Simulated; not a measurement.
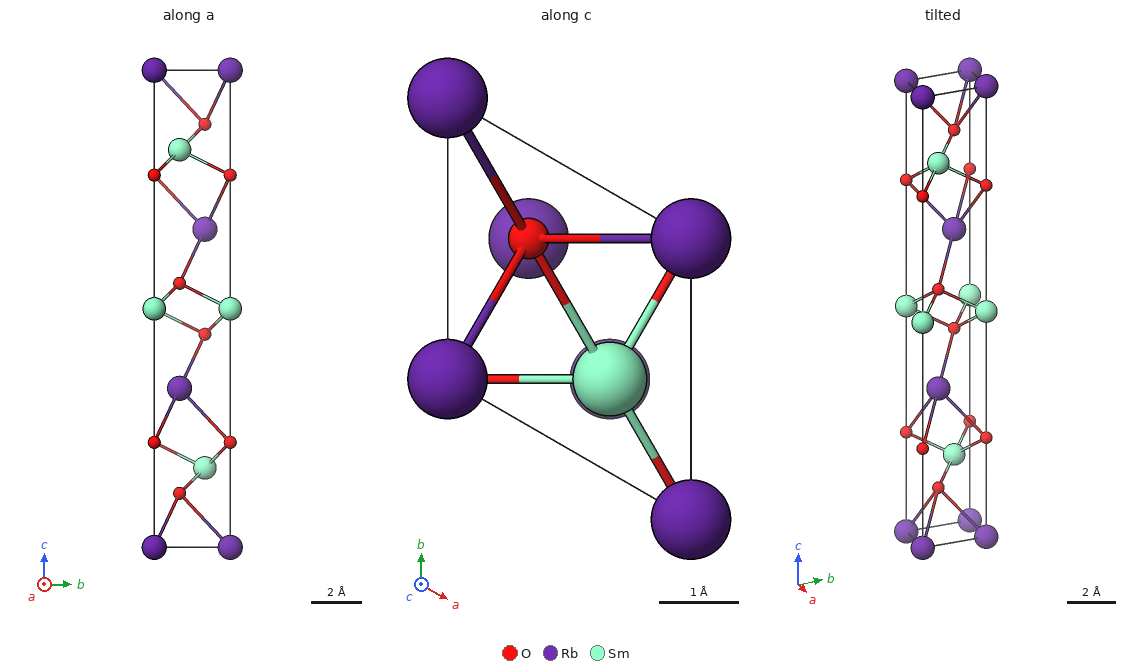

A ball-and-stick rendering, viewed along the a axis, along the c axis and slightly off an axis. One conventional unit cell is outlined, and atoms on its boundary appear in each equivalent place.

Unit-cell dimensions: a = 3.563 Å, b = 3.563 Å, c = 19.378 Å, α = 90.00°, β = 90.00°, γ = 120.00°.

> Find the formula by counting the atoms in the cell.

RbSmO2. The cell holds 3 Rb, 3 Sm, 6 O, counting shared atoms by their share.

> To which lattice type does it belong?

Rhombohedral (trigonal R) lattice; the crystal system is trigonal.

> Name the space group.

R-3m (No. 166), with O on 6c, Rb on 3a and Sm on 3b.

> In how many dimensions do the bonds extend?

With all bonds counted the structure is a three-dimensional framework. Leaving out the bonds to Rb, what remains is SmO2 layers parallel to (001).

The model is a structure as deposited in the Crystallography Open Database, scaled to 97.4 % of the listed volume; its atoms and cell weren't optimised. It was run through an electronic-structure code as a DFT input.

At this level of theory the cell isn't at rest (compressed, at 7 GPa), so its distances can differ from those at equilibrium, the more so the softer the solid.

Cost: the run behind this (8 atoms in its input) took 2.1 min on one thread (processor not recorded). The program was a development build.
